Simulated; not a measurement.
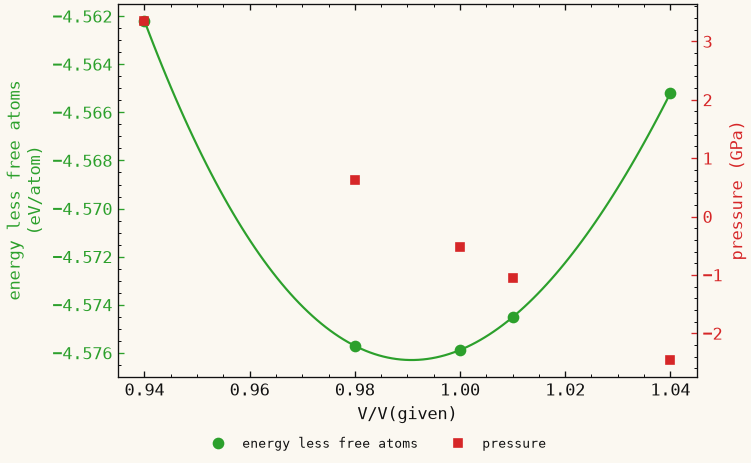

The plot gives the computed energy less free atoms and pressure against V/V(given) for YPb₃, space group Pm-3m (No. 221).

The given structure:
```
Y Pb
1.0
     4.82300    0.00000    0.00000
     0.00000    4.82300    0.00000
     0.00000    0.00000    4.82300
Y Pb
1 3
Direct
  0.00000 0.00000 0.00000
  0.00000 0.50000 0.50000
  0.50000 0.00000 0.50000
  0.50000 0.50000 0.00000
```

How it was computed, with an electronic-structure code: periodic Kohn-Sham DFT of a crystal at fixed atoms, scaled to the stated factor times the given cell; pressure positive in compression, energy less spherical unpolarised free atoms. Level: PBEsol, no spin-orbit coupling.

method all-electron LAPW; relativity scalar; k mesh 8×8×8; occupations Fermi–Dirac; smearing width 0.08 eV; basis error target 0.5 (meV/atom); nucleus Gaussian.

V(given) is 28.05 Å³/atom.

How stiff is the solid, and where is its volume at rest?

A third-order Birch–Murnaghan fit gives V0 = 27.79 Å³/atom, B0 = 56.4 GPa and B′ = 4.2.

What does the pressure do across the range?

It falls from 3.350 GPa at V/V(given) 0.94 to −2.458 GPa at 1.04, and changes sign near 0.99.

Note: no spin-orbit coupling on heavy atoms.

Timing: 5 timed runs behind this (inputs of 4 atoms) took 76 s to 2.8 min of wall time each (median 82 s), on one thread of Arm Neoverse V2. Launch command: `dft run input.yaml --threads 1 --pin off --max-ram 4096MiB --backend cpu --events-out ev --progress --plain --runs-dir out`. The hosts were shared, and the program was a development build.
